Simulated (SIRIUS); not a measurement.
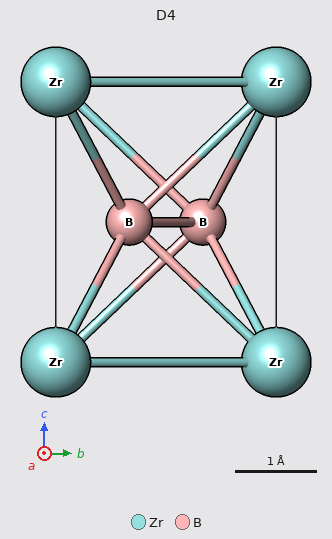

Solid ZrB2 (set up in P6/mmm), relaxed (cell and atoms) with several dispersion corrections. The picture shows the result with D4. A ball-and-stick model of the cell of the calculation, seen along the a axis.

Computed with SIRIUS 7.12.0: PBEsol, dojo-sr-pbe-0.4.1-standard. Set-up: plane-wave cutoff 1054 eV; k-point mesh 5 × 5 × 4; occupations fermi-dirac; smearing width 0.05 eV; optimiser BFGS; no spin polarisation.

```csv
dispersion correction,volume (Å³/atom),a (Å),c (Å)
D4,9.967,3.153,3.473
D3(BJ),9.866,3.140,3.467
D3,?,?,?
none,10.102,3.163,3.498
```

> Fill in the missing row.

With D3 the volume falls between D3(BJ) (9.866) and D4 (9.967). The calculation gives 9.951 Å³/atom (a = 3.147 Å, c = 3.480 Å). In order of volume: D3(BJ) < D3 < D4 < none; the spread is 2.4 %.

Time and hardware: 4 timed runs behind this (inputs of 3 atoms) took 57 s to 1.9 min of wall time each, on one thread of AMD EPYC 7R43 (Zen 3). The hosts were shared with other jobs.
